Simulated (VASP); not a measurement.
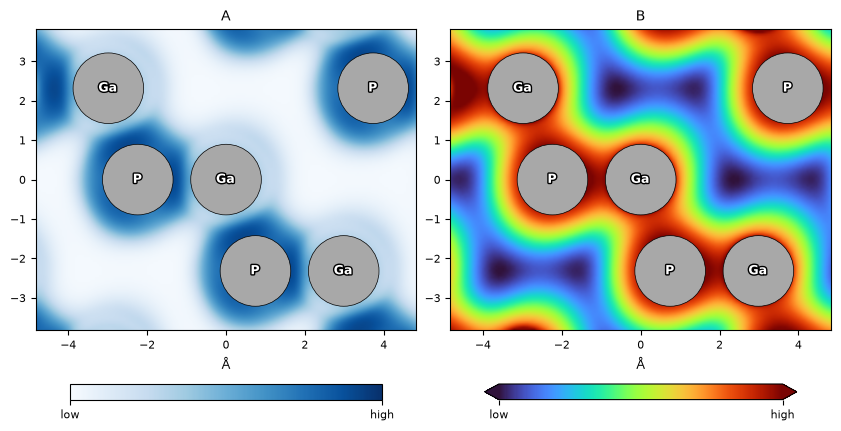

GaP: 2 fields on the (110) plane of the conventional cell, with unlabelled colour scales. Grey discs cover the atomic cores.

Space group R3m; not relaxed (largest force 1.0 eV/Å).

The calculation used Kohn-Sham DFT of a periodic cell, PBEsol, VASP PAW PBE potentials, recommended in VASP 6.6.1.

```
CELL_PARAMETERS angstrom
2.00627 3.47497 0.00000
2.00627 -3.47497 0.00000
0.00000 0.00000 -8.95126
ATOMIC_POSITIONS crystal
Ga 0.00000 0.00000 0.00000
Ga 0.33333 0.66667 0.66667
Ga 0.66667 0.33333 0.33333
P 0.00000 0.00000 0.75000
P 0.33333 0.66667 0.41667
P 0.66667 0.33333 0.08333
```

Q: Which field does each panel show? The fields are: electron localisation function and valence pseudo-density.

A: Panel A: electron localisation function. Panel B: valence pseudo-density. From the grid: Ga–P (2.24 Å): ρ at the midpoint is about 0.66 e/Å³; the ELF peaks at about 0.90 in the valence shell of P, 0.8 Å from its nucleus, and is about 0.75 at the midpoint. Ga–P (2.43 Å): the density is about 0.49 e/Å³ at the midpoint; the ELF peaks at about 0.90 in the valence shell of P, 0.9 Å from its nucleus, and is about 0.75 at the midpoint.

The PBEsol single point behind this (2 atoms in its input) took 58 s (wall time) on one MPI rank of AMD EPYC 7R13 (Zen 3). Launch command: `mpirun -np 1 vasp_std > vasp.out`. The host was shared, so the time is rough.
